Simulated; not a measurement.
## Geometry relaxation, with input and output: BiSi₇O₁₆ (part 1 of 3)

- system: BiSi₇O₁₆ (defect cell, 24 atoms in the cell)
- method: DFT PBE, scalar-relativistic, plane waves, PAW, spin-polarised

The structure derives from a Materials Project entry. It belongs to a series of runs on one base structure; here: Bi_Si, charge +0, atoms relaxed at the host's cell.

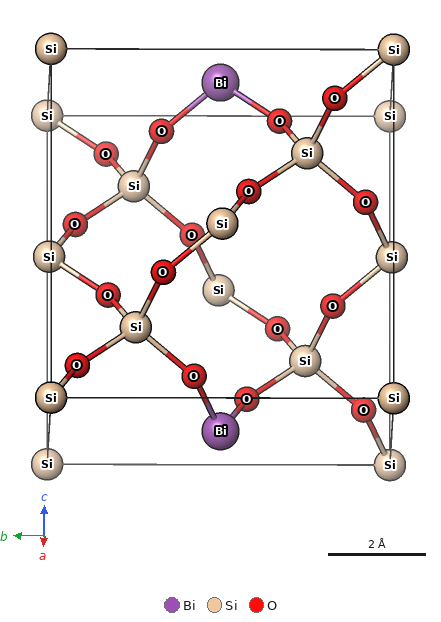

Figure 1. The structure as given in the input (ball-and-stick view of the cell of the calculation, seen at an oblique angle).

Results in brief

- outcome: converged
- electrons treated: 139
- free energy: −25946.1892 eV
- Fermi energy: 2.968 eV
- gap on the k-point mesh: 0.54 eV
- net moment of the cell: 1.00 μB
- integrated absolute moment: 1.09 μB
- final volume: 372.47 Å³
- largest force (length of the vector) at the end: 0.008 eV/Å
- hardware: 8 threads of Arm Neoverse V1, 24 GiB of memory available, shared host
- wall time: 14 s (CPU time 1.7 min)
- peak memory: 0.62 GiB

Spin–orbit coupling is left out, which matters for Bi.

The input
```yaml
crystal:
  lattice:
    - [5.0262964608, -5.0262964608, 0.0]
    - [-5.0262964608, -5.0262964608, 0.0]
    - [0.0, 0.0, -7.3717295607]
  atoms:
    - { symbol: Bi, position: [0.5, 0.5, 0.0], spin: 0.2 }
    - { symbol: Si, position: [0.0, 0.5, 0.5] }
    - { symbol: Si, position: [0.0, 1.0, 1.0] }
    - { symbol: Si, position: [0.5, 1.0, 0.5] }
    - { symbol: Si, position: [0.75, 0.25, 0.25] }
    - { symbol: Si, position: [0.25, 0.25, 0.75] }
    - { symbol: Si, position: [0.25, 0.75, 0.25] }
    - { symbol: Si, position: [0.75, 0.75, 0.75] }
    - { symbol: O, position: [0.9212397464, 0.3287602536, 0.375] }
    - { symbol: O, position: [0.4212397464, 0.3287602536, 0.875], spin: 0.2 }
    - { symbol: O, position: [0.4212397464, 0.8287602536, 0.375] }
    - { symbol: O, position: [0.9212397464, 0.8287602536, 0.875] }
    - { symbol: O, position: [0.8287602536, 0.0787602536, 0.125] }
    - { symbol: O, position: [0.3287602536, 0.0787602536, 0.625] }
    - { symbol: O, position: [0.3287602536, 0.5787602536, 0.125], spin: 0.2 }
    - { symbol: O, position: [0.8287602536, 0.5787602536, 0.625] }
    - { symbol: O, position: [0.6712397464, 0.4212397464, 0.125], spin: 0.2 }
    - { symbol: O, position: [0.1712397464, 0.4212397464, 0.625] }
    - { symbol: O, position: [0.1712397464, 0.9212397464, 0.125] }
    - { symbol: O, position: [0.6712397464, 0.9212397464, 0.625] }
    - { symbol: O, position: [0.5787602536, 0.1712397464, 0.375] }
    - { symbol: O, position: [0.0787602536, 0.1712397464, 0.875] }
    - { symbol: O, position: [0.0787602536, 0.6712397464, 0.375] }
    - { symbol: O, position: [0.5787602536, 0.6712397464, 0.875], spin: 0.2 }
  host:
    lattice:
      - [-2.5131482304, 2.5131482304, 3.6858647803]
      - [2.5131482304, -2.5131482304, 3.6858647803]
      - [2.5131482304, 2.5131482304, -3.6858647803]
    atoms:
      - { symbol: Si, position: [0.0, 0.0, 0.0] }
      - { symbol: Si, position: [0.75, 0.25, 0.5] }
      - { symbol: O, position: [0.375, 0.2174794929, 0.3424794929] }
      - { symbol: O, position: [0.9674794929, 0.625, 0.8424794929] }
      - { symbol: O, position: [0.7825205071, 0.125, 0.1575205071] }
      - { symbol: O, position: [0.875, 0.0325205071, 0.6575205071] }
basis:
  ecutwfc: 420
  xc_grid: 2
kpoints:
  mp_grid: { grid: [2, 2, 2], shift: [0.5, 0.5, 0.5] }
hamiltonian:
  xc: pbe
scf:
  occupations: { method: gaussian, width: 0.02 }
  lower_state_search: "off"
output:
  forces: true
  stress: false
  eigenvalues: true
  populations: true
  charged_corrections:
    defect_position: [0.5, 0.5, 0.0]
    epsilon: [[3.8795, 0.0, 0.0], [0.0, 3.8795, 0.0], [0.0, 0.0, 4.0911]]
  write_density: true
  write_potential: true
  elf: true
  volumetric_format: npy
magnetization:
  spin_polarized: true
relax:
  adjacent_minimum: "off"
  f_tol: 0.03
  max_steps: 40
```

Run as:
```bash
dft run input.yaml --threads 8 --pin off --max-ram 16384MiB --backend cpu --events-out ev --progress --plain --runs-dir out
```

Log
```
Engine: dft, aarch64-unknown-linux-gnu
Pseudopotentials: kind: paw
Pseudopotential: Bi, paw, valence charge 15, recommended cutoff 420 eV (normal), Bi.paw
Pseudopotential: Si, paw, valence charge 4, recommended cutoff 420 eV (normal), Si.paw
Pseudopotential: O, paw, valence charge 6, recommended cutoff 420 eV (normal), O.paw
Functional definition: PBE
  parameter kappa = 0.804
  parameter beta = 0.06672455060314922
  exchange = pbe_x(kappa = kappa, mu = beta*pi^2/3)
  correlation = pbe_c(beta = beta)
Crystal: 24 atoms, lattice volume = 372.474 Å³
Basis set: ecut = 420 eV, 7285 PW (Γ), exchange–correlation on 96×96×100 points (8 copies of the dense FFT grid, shifted against one another)
Bands: 94, of which v1, the nominal top of the filled ones, is band 70 counted from 1 (69 counted from 0)
Symmetry: 4 space group operations
Space group: P-4 (ITA 81), of the structure as read, at distance tolerance 7.2e-5 Å
Magnetic group: BNS 81.33 (UNI 693), of the structure as read, at distance tolerance 7.2e-5 Å
k-points: 1 of 8 (time reversal used)
Non-local potential: Bi, projectors of the file, l = 0: 2, l = 1: 2, l = 2: 2, l = 3: 2
Non-local potential: Si, projectors of the file, l = 0: 2, l = 1: 2, l = 2: 2
Non-local potential: O, projectors of the file, l = 0: 2, l = 1: 2, l = 2: 1
PAW form: soft (Blöchl's): semilocal exchange-correlation on the pseudo side does not see the compensation charge
PAW one-centre angular grid: Bi, 590 points (default); XC on 64 Gauss nodes
PAW one-centre angular grid: Si, 110 points (default); XC on 64 Gauss nodes
PAW one-centre angular grid: O, 110 points (default); XC on 64 Gauss nodes
Initial density: superposition of atomic densities (chi_scale 0.1, normalization cell, long waves kept (reshape's long-wave potential 0.27 eV rms))
Starting moments: Σ|m| = 1 μB on 5 of 24 sites
Initial wavefunctions: pseudopotential atomic-orbital guess
Functional: x = pbe(κ = 0.804, μ = 0.2195149727645171), c = pbe(β = 0.06672455060314922)
SCF iter   1: F=—  HF=-25945.708231 eV  |F-HF|=—  |Δ(HF+E_count)|=         —  Δρ=6.27e-2 (↑6.05e-2 ↓6.27e-2)  dr2=5.26e1  dr2_m=1.15e-1  M=1.000 μB ∫|m|=1.005 μB  β_m=0.30  ethr=3.10e-3  ⟨swp⟩=6.0  Hψ=840  notcnv=0  defer=16
preconditioner: auto → Resta (q_TF=auto, 2.315 Å⁻¹)  ε∞=2.8  [insulator: Δε(μ)=0.153 eV  Ē_g=14.069 eV  σ=0.020 eV  W_gap=1.00  n_scr=80 (ndim 8)  ℏωp=18.9 eV  f_vac=0.168  D(μ)=0.00/eV (n_scr^D=0)  ε∞_Penn≈2.8]
spin=Collinear: Resta preconditioning applied to the charge; magnetization (m = ρ↑ − ρ↓) channel mixes plain (no charge-response kernel on spin).
SCF iter   2: F=—  HF=-25932.705465 eV  |F-HF|=—  |Δ(HF+E_count)|=    1.30e1  Δρ=2.88e-2 (↑2.66e-2 ↓2.88e-2)  dr2=1.14e1  dr2_m=5.04e-2  M=1.000 μB ∫|m|=1.006 μB  β_m=0.30  ethr=3.10e-3  ⟨swp⟩=3.0  Hψ=391  notcnv=0  defer=32
SCF iter   3: F=—  HF=-25929.994339 eV  |F-HF|=—  |Δ(HF+E_count)|=    2.71e0  Δρ=1.45e-2 (↑1.39e-2 ↓1.45e-2)  dr2=1.31e0  dr2_m=2.42e-2  M=1.000 μB ∫|m|=1.012 μB  β_m=0.30  ethr=3.10e-3  ⟨swp⟩=3.5  Hψ=355  notcnv=0  defer=37
SCF iter   4: F=—  HF=-25929.913218 eV  |F-HF|=—  |Δ(HF+E_count)|=   8.11e-2  Δρ=3.40e-3 (↑3.13e-3 ↓3.40e-3)  dr2=8.88e-2  dr2_m=1.54e-2  M=1.000 μB ∫|m|=1.011 μB  β_m=0.30  ethr=9.46e-4  ⟨swp⟩=2.5  Hψ=330  notcnv=0  defer=37
SCF iter   5: F=—  HF=-25929.933216 eV  |F-HF|=—  |Δ(HF+E_count)|=   2.00e-2  Δρ=2.12e-3 (↑2.12e-3 ↓1.88e-3)  dr2=2.05e-2  dr2_m=8.55e-3  M=1.000 μB ∫|m|=1.013 μB  β_m=0.30  ethr=6.39e-5  ⟨swp⟩=3.5  Hψ=305  notcnv=0  defer=37
SCF iter   6: F=—  HF=-25929.944627 eV  |F-HF|=—  |Δ(HF+E_count)|=   1.14e-2  Δρ=1.30e-3 (↑1.30e-3 ↓1.22e-3)  dr2=3.53e-3  dr2_m=4.59e-3  M=1.000 μB ∫|m|=1.014 μB  β_m=0.30  ethr=1.47e-5  ⟨swp⟩=2.5  Hψ=344  notcnv=0  defer=37
SCF iter   7: F=—  HF=-25929.948960 eV  |F-HF|=—  |Δ(HF+E_count)|=   4.33e-3  Δρ=8.85e-4 (↑8.85e-4 ↓8.79e-4)  dr2=3.68e-4  dr2_m=2.60e-3  M=1.000 μB ∫|m|=1.016 μB  β_m=0.30  ethr=2.54e-6  ⟨swp⟩=2.5  Hψ=301  notcnv=0  defer=37
Mixer restart at iter 7: flushing history
spin-set hold released at iteration 7 (site moments contracting): the magnetisation degrees of freedom join the quasi-Newton model from the next iteration; the mixer history was flushed
SCF iter   8: F=—  HF=-25929.950093 eV  |F-HF|=—  |Δ(HF+E_count)|=   1.13e-3  Δρ=6.71e-4 (↑6.71e-4 ↓6.59e-4)  dr2=2.31e-4  dr2_m=1.48e-3  M=1.000 μB ∫|m|=1.018 μB  β_m=0.65  ethr=2.65e-7  ⟨swp⟩=2.5  Hψ=316  notcnv=0  defer=37
SCF iter   9: F=—  HF=-25929.951673 eV  |F-HF|=—  |Δ(HF+E_count)|=   1.58e-3  Δρ=6.86e-5 (↑6.86e-5 ↓5.89e-5)  dr2=3.88e-5  dr2_m=5.50e-6  M=1.000 μB ∫|m|=1.026 μB  β_m=0.63  ethr=1.66e-7  ⟨swp⟩=3.0  Hψ=375  notcnv=0  defer=37
iter 10 did not close the SCF: its close was put off for a magnetic moment that had not settled (scf_convergence_deferred on its scf_iter line)
SCF iter  10: F=-25929.951705 eV  HF=-25929.951692 eV  |F-HF|=1.32e-5  |Δ(HF+E_count)|=   1.92e-5  Δρ=2.72e-5 (↑2.72e-5 ↓2.43e-5)  dr2=7.09e-6  dr2_m=1.48e-6  M=1.000 μB ∫|m|=1.026 μB  β_m=0.81  ethr=1.62e-8  ⟨swp⟩=24.0  Hψ=2189  notcnv=0
SCF iter  11: F=-25929.951709 eV  HF=-25929.951708 eV  |F-HF|=9.43e-7  |Δ(HF+E_count)|=   1.59e-5  Δρ=1.04e-5 (↑1.04e-5 ↓8.79e-6)  dr2=1.17e-6  dr2_m=3.94e-8  M=1.000 μB ∫|m|=1.026 μB  ethr=5.10e-9  ⟨swp⟩=12.0  Hψ=1667  notcnv=0
SCF 1 converged in 11 iterations: F = -25929.951709 eV  dr2 = 1.17e-6
  greatest PAW one-centre occupation: 0.995 electrons in one spin orbital (limit 2), on the Bi atom at site 0 (counted from 0), in its partial waves of l = 2
relax step   1: F+E_penalty+E_count = -25929.95170901 eV  Δ(F+E_penalty+E_count) = +0.000e0 eV  max|allowed force component| = 1.873e1 eV/Å  Δτ_max = 0.0000 Å  (11 SCF iters, dr2 threshold 2.25e-5 eV, accepted)
Initial density: handed on by an earlier stage of this run
Starting moments: Σ|m| = 1 μB on 5 of 24 sites; this step starts from the density that it was given
Initial wavefunctions: those handed on with the density
iter 1 solved again at ethr=8.14e-4 eV; its pass at ethr=3.10e-3 eV (dr2=1.13e0 eV) is discarded
SCF iter   1: F=—  HF=-25941.953667 eV  |F-HF|=—  |Δ(HF+E_count)|=         —  Δρ=1.38e-2 (↑9.44e-3 ↓1.38e-2)  dr2=1.13e0  dr2_m=8.36e-2  M=1.000 μB ∫|m|=1.021 μB  β_m=0.30  ethr=8.14e-4  ⟨swp⟩=1.0  Hψ=916  notcnv=0  defer=36
preconditioner: auto → Resta (q_TF=auto, 2.315 Å⁻¹)  ε∞=2.7  [insulator: Δε(μ)=0.325 eV  Ē_g=17.313 eV  σ=0.020 eV  W_gap=1.00  n_scr=80 (ndim 8)  ℏωp=22.7 eV  f_vac=0.254  D(μ)=0.00/eV (n_scr^D=0)  ε∞_Penn≈2.7]
spin=Collinear: Resta preconditioning applied to the charge; magnetization (m = ρ↑ − ρ↓) channel mixes plain (no charge-response kernel on spin).
SCF iter   2: F=—  HF=-25941.736692 eV  |F-HF|=—  |Δ(HF+E_count)|=   2.17e-1  Δρ=9.20e-3 (↑6.62e-3 ↓9.20e-3)  dr2=4.80e-1  dr2_m=4.76e-2  M=1.000 μB ∫|m|=1.025 μB  β_m=0.58  ethr=8.14e-4  ⟨swp⟩=2.5  Hψ=165  notcnv=0  defer=36
SCF iter   3: F=—  HF=-25941.619345 eV  |F-HF|=—  |Δ(HF+E_count)|=   1.17e-1  Δρ=1.57e-3 (↑1.40e-3 ↓1.57e-3)  dr2=1.63e-2  dr2_m=2.00e-3  M=1.000 μB ∫|m|=1.041 μB  β_m=0.62  ethr=3.45e-4  ⟨swp⟩=3.0  Hψ=306  notcnv=0  defer=38
SCF iter   4: F=—  HF=-25941.618410 eV  |F-HF|=—  |Δ(HF+E_count)|=   9.35e-4  Δρ=6.38e-4 (↑6.38e-4 ↓3.57e-4)  dr2=2.81e-3  dr2_m=2.82e-4  M=1.000 μB ∫|m|=1.045 μB  β_m=0.68  ethr=1.17e-5  ⟨swp⟩=2.0  Hψ=311  notcnv=0  defer=38
SCF iter   5: F=—  HF=-25941.618430 eV  |F-HF|=—  |Δ(HF+E_count)|=   1.96e-5  Δρ=1.05e-4 (↑8.33e-5 ↓1.05e-4)  dr2=1.30e-4  dr2_m=4.55e-6  M=1.000 μB ∫|m|=1.047 μB  β_m=0.78  ethr=2.02e-6  ⟨swp⟩=2.0  Hψ=261  notcnv=0  defer=38
SCF iter   6: F=-25941.618496 eV  HF=-25941.618490 eV  |F-HF|=5.49e-6  |Δ(HF+E_count)|=   6.09e-5  Δρ=3.99e-5 (↑3.92e-5 ↓3.99e-5)  dr2=1.92e-5  dr2_m=5.77e-7  M=1.000 μB ∫|m|=1.047 μB  ethr=7.19e-8  ⟨swp⟩=20.5  Hψ=2076  notcnv=0
SCF 2 converged in 6 iterations: F = -25941.618496 eV  dr2 = 1.92e-5
  greatest PAW one-centre occupation: 0.992 electrons in one spin orbital (limit 2), on the Bi atom at site 0 (counted from 0), in its partial waves of l = 2
relax step   2: F+E_penalty+E_count = -25941.61849596 eV  Δ(F+E_penalty+E_count) = -1.167e1 eV  max|allowed force component| = 4.997e0 eV/Å  Δτ_max = 0.1949 Å  (6 SCF iters, dr2 threshold 1.00e-4 eV, accepted)
iter 1 solved again at ethr=4.86e-4 eV; its pass at ethr=3.10e-3 eV (dr2=6.76e-1 eV) is discarded
SCF iter   1: F=—  HF=-25944.828935 eV  |F-HF|=—  |Δ(HF+E_count)|=         —  Δρ=1.10e-2 (↑7.27e-3 ↓1.10e-2)  dr2=6.72e-1  dr2_m=5.07e-2  M=1.000 μB ∫|m|=1.056 μB  β_m=0.30  ethr=4.86e-4  ⟨swp⟩=1.0  Hψ=874  notcnv=0  defer=38
preconditioner: auto → Resta (q_TF=auto, 2.315 Å⁻¹)  ε∞=2.8  [insulator: Δε(μ)=0.489 eV  Ē_g=17.094 eV  σ=0.020 eV  W_gap=1.00  n_scr=80 (ndim 8)  ℏωp=22.7 eV  f_vac=0.254  D(μ)=0.00/eV (n_scr^D=0)  ε∞_Penn≈2.8]
spin=Collinear: Resta preconditioning applied to the charge; magnetization (m = ρ↑ − ρ↓) channel mixes plain (no charge-response kernel on spin).
SCF iter   2: F=—  HF=-25944.709902 eV  |F-HF|=—  |Δ(HF+E_count)|=   1.19e-1  Δρ=7.19e-3 (↑4.92e-3 ↓7.19e-3)  dr2=2.78e-1  dr2_m=2.72e-2  M=1.000 μB ∫|m|=1.058 μB  β_m=0.56  ethr=4.83e-4  ⟨swp⟩=2.0  Hψ=162  notcnv=0  defer=38
SCF iter   3: F=—  HF=-25944.650781 eV  |F-HF|=—  |Δ(HF+E_count)|=   5.91e-2  Δρ=1.54e-3 (↑1.10e-3 ↓1.54e-3)  dr2=1.24e-2  dr2_m=1.23e-3  M=1.000 μB ∫|m|=1.065 μB  β_m=0.56  ethr=2.00e-4  ⟨swp⟩=3.0  Hψ=301  notcnv=0  defer=41
SCF iter   4: F=—  HF=-25944.650524 eV  |F-HF|=—  |Δ(HF+E_count)|=   2.57e-4  Δρ=4.99e-4 (↑4.99e-4 ↓4.00e-4)  dr2=1.52e-3  dr2_m=1.75e-4  M=1.000 μB ∫|m|=1.067 μB  β_m=0.71  ethr=8.95e-6  ⟨swp⟩=2.0  Hψ=289  notcnv=0  defer=41
SCF iter   5: F=—  HF=-25944.650914 eV  |F-HF|=—  |Δ(HF+E_count)|=   3.90e-4  Δρ=7.62e-5 (↑7.62e-5 ↓6.45e-5)  dr2=7.06e-5  dr2_m=2.90e-6  M=1.000 μB ∫|m|=1.069 μB  β_m=0.82  ethr=1.10e-6  ⟨swp⟩=2.0  Hψ=218  notcnv=0  defer=41
SCF iter   6: F=-25944.650954 eV  HF=-25944.650958 eV  |F-HF|=3.57e-6  |Δ(HF+E_count)|=   4.40e-5  Δρ=3.58e-5 (↑3.39e-5 ↓3.58e-5)  dr2=1.42e-5  dr2_m=1.04e-7  M=1.000 μB ∫|m|=1.070 μB  ethr=5.08e-8  ⟨swp⟩=24.0  Hψ=2068  notcnv=0
SCF 3 converged in 6 iterations: F = -25944.650954 eV  dr2 = 1.42e-5
  Residual-converged pass: ⟨swp⟩=1.0  Hψ=196  notcnv=0  max |occ|·‖R‖ = 6.9e-9 eV (tolerance 1.0e-8 eV)  dr2=1.42e-5  dr2_m=1.04e-7  dr2_onsite=9.60e-7  max |Δocc| = 2.0e-85
  greatest PAW one-centre occupation: 0.991 electrons in one spin orbital (limit 2), on the Bi atom at site 0 (counted from 0), in its partial waves of l = 2
relax step   3: F+E_penalty+E_count = -25944.65095449 eV  Δ(F+E_penalty+E_count) = -3.032e0 eV  max|allowed force component| = 1.905e0 eV/Å  Δτ_max = 0.1698 Å  (6 SCF iters, dr2 threshold 1.00e-4 eV, accepted)
iter 1 solved again at ethr=5.82e-4 eV; its pass at ethr=3.10e-3 eV (dr2=8.09e-1 eV) is discarded
SCF iter   1: F=—  HF=-25946.042937 eV  |F-HF|=—  |Δ(HF+E_count)|=         —  Δρ=1.19e-2 (↑8.64e-3 ↓1.19e-2)  dr2=8.06e-1  dr2_m=5.35e-2  M=1.000 μB ∫|m|=1.082 μB  β_m=0.30  ethr=5.82e-4  ⟨swp⟩=1.0  Hψ=856  notcnv=0  defer=33
preconditioner: auto → Resta (q_TF=auto, 2.315 Å⁻¹)  ε∞=2.8  [insulator: Δε(μ)=0.506 eV  Ē_g=16.852 eV  σ=0.020 eV  W_gap=1.00  n_scr=80 (ndim 8)  ℏωp=22.7 eV  f_vac=0.242  D(μ)=0.00/eV (n_scr^D=0)  ε∞_Penn≈2.8]
spin=Collinear: Resta preconditioning applied to the charge; magnetization (m = ρ↑ − ρ↓) channel mixes plain (no charge-response kernel on spin).
SCF iter   2: F=—  HF=-25945.928987 eV  |F-HF|=—  |Δ(HF+E_count)|=   1.14e-1  Δρ=8.08e-3 (↑5.97e-3 ↓8.08e-3)  dr2=3.72e-1  dr2_m=2.82e-2  M=1.000 μB ∫|m|=1.082 μB  β_m=0.60  ethr=5.80e-4  ⟨swp⟩=2.0  Hψ=157  notcnv=0  defer=33
SCF iter   3: F=—  HF=-25945.868440 eV  |F-HF|=—  |Δ(HF+E_count)|=   6.05e-2  Δρ=1.82e-3 (↑1.43e-3 ↓1.82e-3)  dr2=2.36e-2  dr2_m=6.67e-4  M=1.000 μB ∫|m|=1.082 μB  β_m=0.56  ethr=2.68e-4  ⟨swp⟩=2.5  Hψ=262  notcnv=0  defer=37
SCF iter   4: F=—  HF=-25945.865331 eV  |F-HF|=—  |Δ(HF+E_count)|=   3.11e-3  Δρ=4.60e-4 (↑4.60e-4 ↓4.42e-4)  dr2=1.55e-3  dr2_m=5.35e-5  M=1.000 μB ∫|m|=1.083 μB  β_m=0.71  ethr=1.70e-5  ⟨swp⟩=2.0  Hψ=315  notcnv=0  defer=40
SCF iter   5: F=—  HF=-25945.865931 eV  |F-HF|=—  |Δ(HF+E_count)|=   6.00e-4  Δρ=1.27e-4 (↑1.27e-4 ↓1.24e-4)  dr2=1.66e-4  dr2_m=1.36e-6  M=1.000 μB ∫|m|=1.083 μB  β_m=0.69  ethr=1.11e-6  ⟨swp⟩=2.5  Hψ=248  notcnv=0  defer=40
SCF iter   6: F=-25945.865980 eV  HF=-25945.865968 eV  |F-HF|=1.27e-5  |Δ(HF+E_count)|=   3.63e-5  Δρ=4.26e-5 (↑4.20e-5 ↓4.26e-5)  dr2=2.44e-5  dr2_m=2.71e-7  M=1.000 μB ∫|m|=1.084 μB  ethr=7.19e-8  ⟨swp⟩=19.0  Hψ=2069  notcnv=0
SCF 4 converged in 6 iterations: F = -25945.865980 eV  dr2 = 2.44e-5
relax step   4: F+E_penalty+E_count = -25945.86598050 eV  Δ(F+E_penalty+E_count) = -1.215e0 eV  max|allowed force component| = 7.516e-1 eV/Å  Δτ_max = 0.2000 Å  (6 SCF iters, dr2 threshold 1.00e-4 eV, accepted)
iter 1 solved again at ethr=9.08e-4 eV; its pass at ethr=3.10e-3 eV (dr2=1.26e0 eV) is discarded
```
